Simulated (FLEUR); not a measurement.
# Energy of W along an even scaling of the cell

System: W (Im-3m, 1 atom in the cell).
Method: Kohn-Sham DFT of a periodic cell, RPBE, all-electron, no spin polarisation (FLEUR MaX-R8.1 (later development tree)).

The 5 runs differ only in the geometry, by an even scaling of the cell at fixed fractional positions. The structure derives from an entry of the Crystallography Open Database.

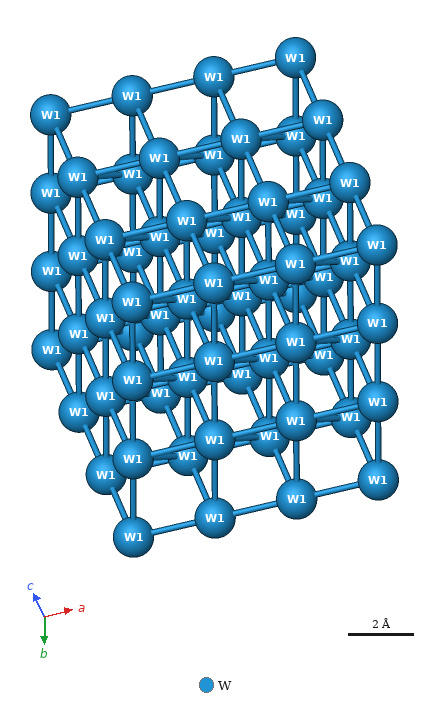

Figure 1. The structure of run 3 (ball-and-stick view of the cell of the calculation, repeated 3 × 3 × 3, seen at an oblique angle; atoms are numbered from 1 in the order of the input).

## Input of run 3
```
<?xml version="1.0" encoding="UTF-8" standalone="no"?>
<fleurInput fleurInputVersion="0.39">
   <comment>
      W                                                                                                   
   </comment>
   <calculationSetup>
      <cutoffs Kmax="4.17" Gmax="12.9" GmaxXC="12.9" numbands="0"/>
      <scfLoop itmax="60" minDistance="0.00001" maxIterBroyd="15" imix="Anderson" alpha="0.05" precondParam="0.0" spinf="2.0" sdNocoIR="T"/>
      <coreElectrons ctail="T" frcor="F" kcrel="0" coretail_lmax="0"/>
      <xcFunctional name="Rpbe" relativisticCorrections="F"/>
      <magnetism jspins="1"/>
      <soc l_soc="F" theta="0.0" phi="0.0" spav="F"/>
      <expertModes spex="0" secvar="F"/>
      <geometryOptimization l_f="F" forcealpha="1.0" forcemix="BFGS" epsdisp="0.00001" epsforce="0.00001"/>
      <ldaU l_linMix="F" mixParam="0.05" spinf="1.0"/>
   </calculationSetup>
   <cell>
      <bzIntegration valenceElectrons="28.0" mode="hist" fermiSmearingEnergy="0.00183747">
         <kPointListSelection listName="default-1"/>
         <!-- k-points included here -->
         <xi:include xmlns:xi="http://www.w3.org/2001/XInclude" href="kpts.xml"> </xi:include>
      </bzIntegration>
      <!-- symmetry operations included here -->
      <xi:include xmlns:xi="http://www.w3.org/2001/XInclude" href="sym.xml"> </xi:include>
      <bulkLattice scale="1.0000000000">
         <bravaisMatrix>
            <row-1>   -2.9901986846301867     2.9901986846301867     2.9901986846301867</row-1>
            <row-2>    2.9901986846301867    -2.9901986846301867     2.9901986846301867</row-2>
            <row-3>    2.9901986846301867     2.9901986846301867    -2.9901986846301867</row-3>
         </bravaisMatrix>
      </bulkLattice>
   </cell>
   <atomSpecies>
      <species name="Tungsten (W)" element="W" atomicNumber="74">
         <mtSphere radius="2.35" gridPoints="793" logIncrement="0.017"/>
         <atomicCutoffs lmax="10" lnonsphr="8"/>
         <electronConfig flipSpins="F">
            <coreConfig>(1s1/2) (2s1/2) (2p1/2) (2p3/2) (3s1/2) (3p1/2) (3p3/2) (4s1/2) (3d3/2) (3d5/2) (4p1/2) (4p3/2) (4d3/2) (4d5/2)</coreConfig>
            <valenceConfig>(5s1/2) (5p1/2) (5p3/2) (6s1/2) (4f5/2) (4f7/2) (5d3/2) (5d5/2)</valenceConfig>
            <stateOccupation state="(5d3/2)" spinUp="0.800000" spinDown="0.800000"/>
            <stateOccupation state="(5d5/2)" spinUp="1.200000" spinDown="1.200000"/>
         </electronConfig>
         <energyParameters s="6" p="6" d="5" f="4"/>
         <lo type="SCLO" l="0" n="5" eDeriv="0"/>
         <lo type="SCLO" l="1" n="5" eDeriv="0"/>
         <lo type="SCLO" l="2" n="5" eDeriv="2"/>
         <lo type="SCLO" l="3" n="4" eDeriv="2"/>
      </species>
   </atomSpecies>
   <atomGroups>
      <atomGroup species="Tungsten (W)">
         <relPos label="                   1">.0000000000 .0000000000 .0000000000</relPos>
         <force calculate="T" relaxXYZ="TTT"/>
      </atomGroup>
   </atomGroups>
   <output dos="F" band="F" slice="F">
      <checks vchk="F" cdinf="F"/>
      <bandDOS minEnergy="-.5*Htr" maxEnergy="0.5*Htr" sigma="0.015" storeEVData="T"/>
      <vacuumDOS vacdos="F" integ="F" star="F" nstars="0" locx1="0.0" locy1="0.0" locx2="0.0" locy2="0.0" nstm="0" tworkf="0.0"/>
      <unfoldingBand unfoldBand="F" supercellX="1" supercellY="1" supercellZ="1"/>
      <plotting iplot="0" polar="F">
         <plot TwoD="T" vec1="  1.0  0.0  0.0" vec2="  0.0  1.0  0.0" vec3="  0.0  0.0  1.0" zero="  0.0  0.0  0.0" file="plot"/>
      </plotting>
      <chargeDensitySlicing numkpt="0" minEigenval="0.0" maxEigenval="0.0" nnne="0" pallst="F"/>
      <specialOutput eonly="F"/>
      <moessbauerParams electricFieldGradient="T" isomerShift="T" coreHyperfine="T" valenceHyperfine="T"/>
      <magneticCircularDichroism mcd="F" energyLo="-10.0" energyUp="0.0"/>
   </output>
  <!-- We include the file relax.xml here to enable relaxations (see documentation) -->
  <xi:include xmlns:xi="http://www.w3.org/2001/XInclude" href="relax.xml"> <xi:fallback/> </xi:include>
</fleurInput>
```

Command:
```bash
inpgen -f crystal.txt -profile fastHighL; fleur_MPI
```

Run 4 has the same physical settings and fractional positions; its lattice vectors (Å) are:
```
  -1.603168    1.603168    1.603168
   1.603168   -1.603168    1.603168
   1.603168    1.603168   -1.603168
```

## Results, with one run withheld

```csv
run,volume per atom (Å³),"free energy per atom, from the lowest run given (meV)"
1,14.897,127.27
2,15.214,71.39
3,15.848,4.89
4,16.482,?
5,16.798,0.00
```

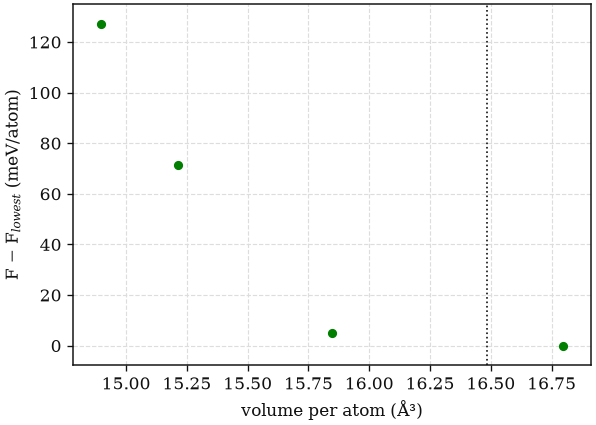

Figure 2. Free energy per atom of the runs given; the dotted line marks run 4.

What should run 4 give?

A quadratic polynomial in V^(−2/3) (the Birch–Murnaghan form), fitted to the 4 runs given, misses them by at most 0.13 meV per atom. With x = V^(−2/3) − 0.15975 Å⁻², it reads F = 18.594 + 12592 x + 1.3774e+06 x² (meV per atom). At run 4 it gives −9.36 meV per atom, and the run itself gives −9.40. The fit has its minimum at 16.359 Å³ per atom, where V d²F/dV² gives 289 GPa: the bulk modulus at this level, since symmetry fixes the shape and the positions.

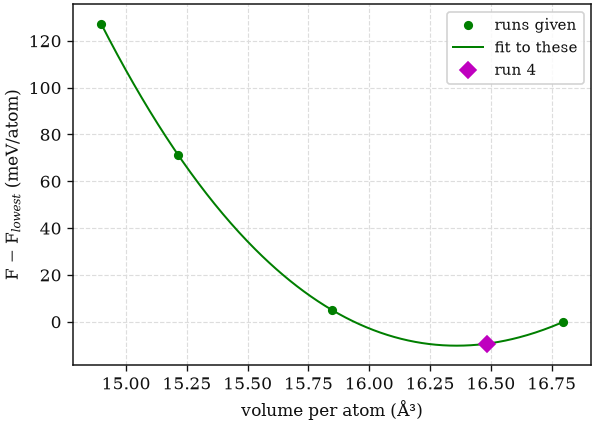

Figure 3. The fit and the withheld run.

## Output (run 4)
```
Welcome to FLEUR        (www.flapw.de)
      MaX-Release 8.1          (www.max-centre.eu)

 ========== k-point set info ==========
 Selected k-point list: default-1
 k-point list type: mesh
 12 x 12 x 12
 Number of k points: 72

 ------------Calculation Setup---------------------------
 Number of MPI-tasks      :            1
 Number of PE/node        :            1
 Number of OMP-threads    :            1
 Most efficient MPI parallelization for:
           1           2           3           4           6           8           9          12          18          24          36          72
 Additional eigenvalue parallelization possible
 Number of basis functions:          176
 Approximate size of matrices (H+S) per k-point:         0.000 GB
 --------------------------------------------------------

 Iteration:     1   Distance:      13.81235817 me/bohr^3

 Iteration:     2   Distance:      12.64541583 me/bohr^3

 Iteration:     3   Distance:       6.64561629 me/bohr^3

 Iteration:     4   Distance:       1.86008208 me/bohr^3

 Iteration:     5   Distance:       1.71527487 me/bohr^3

 Iteration:     6   Distance:       0.26943868 me/bohr^3

 Iteration:     7   Distance:       0.26106634 me/bohr^3

 Iteration:     8   Distance:       0.02671281 me/bohr^3

 Iteration:     9   Distance:       0.04736665 me/bohr^3

 Iteration:    10   Distance:       0.00348480 me/bohr^3

 Iteration:    11   Distance:       0.00030243 me/bohr^3

 Iteration:    12   Distance:       0.00008414 me/bohr^3

 Iteration:    13   Distance:       0.00000640 me/bohr^3

 ********************************************************************
 Run finished successfully
 Stop message:
   all done
 ********************************************************************
```

Notes: Spin–orbit coupling is left out, which matters for W.

Timing: 5 timed runs behind this (RPBE equation of state) needed 10 to 11 s of wall time each (median 11 s), on one thread of Arm Neoverse V2. The hosts were shared, so the times are rough.
